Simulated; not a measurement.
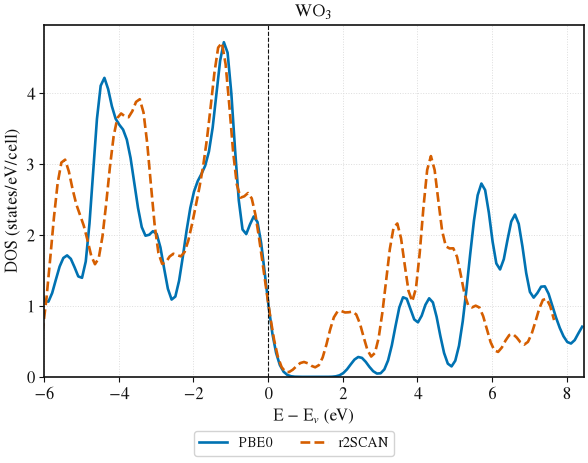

Total densities of states of WO₃, space group Pm-3m, 4 atoms in the cell (cubic a = 3.806 Å), by two methods on the same cell. The DOS curves are built from the levels of the k mesh with Gaussians 0.55 eV wide, which also blur the band edges; ripples of that width can come from the mesh. Each is counted from its own valence-band top.

> What changes from one method to the other?

PBE0 gives a gap of 2.41 eV and r2SCAN gives a gap of 0.92 eV.

Settings. PBE0: built-in PAW, no spin polarisation, no spin-orbit coupling, 6×6×6 k mesh, 420 eV cutoff, Fermi-Dirac smearing of 0.05 eV. r2SCAN: built-in PAW, no spin polarisation, no spin-orbit coupling, 7×7×7 k mesh, 500 eV cutoff, Fermi-Dirac smearing of 0.05 eV.

Gaps are the smallest over all k points computed. The cell is at −2 GPa in r2SCAN and −5 GPa in PBE0. Spin-orbit coupling is left out, which matters for W. The PAW data sets were made with another functional. The usual form of WO3 is monoclinic. r2SCAN: the k mesh misses the band edges, so the gap on the mesh is wider than the one along the path. LDA, GGA and most meta-GGA functionals understate gaps.

Wall time of the runs with 4 atoms in the input: r2SCAN band structure, 5.9 s on one thread of Intel Xeon at 2.3 GHz; PBE0 band structure, 1.9 min on one NVIDIA H100 GPU, with 2 threads of AMD EPYC 7R13 (Zen 3). The times give a sense of scale, and aren't a controlled comparison. The hosts were shared with other jobs. The program was a development build.
